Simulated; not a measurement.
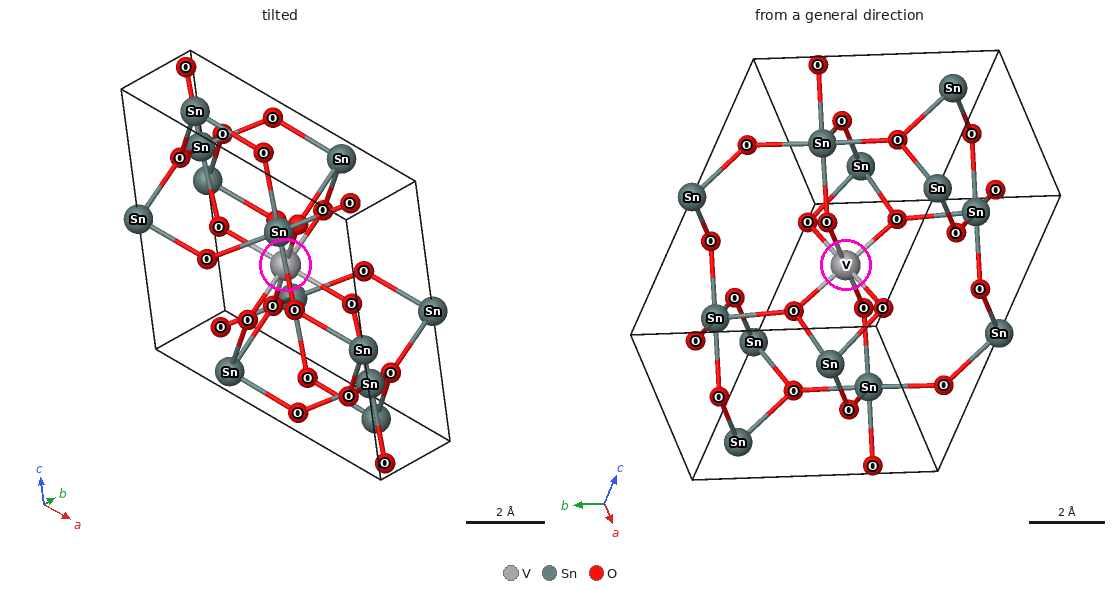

View slightly off an axis and from a general direction, drawn as a ball-and-stick model. The lines enclose the supercell; boundary atoms appear with their images. The host is SnO2, in a cell of 24 sites, and the cell carries a charge of +1. A ring marks the defect's site.

Q: What imperfection does the supercell contain?

A: Vanadium on a tin site (a substitutional impurity). It is bonded to six O in a distorted octahedral arrangement at about 1.9 to 2.0 Å.

Results below were computed with an electronic-structure code, DFT PBE, scalar-relativistic, plane waves, PAW; the settings were a plane-wave cutoff of 420 eV, a 3×3×3 sampling of the Brillouin zone, Gaussian smearing of 0.02 eV, collinear spins.

Q: Does the defect carry a magnetic moment?

A: No net moment.

The atoms were relaxed in the host's cell with DFT PBE, scalar-relativistic, plane waves, PAW.

Time and hardware: the PBE relaxation behind this (24 atoms in its input) needed 60 s (wall time) on 8 threads of Arm Neoverse V1, with a peak memory of 1.8 GiB. The machine was shared, so the time is rough. The program was a development build.
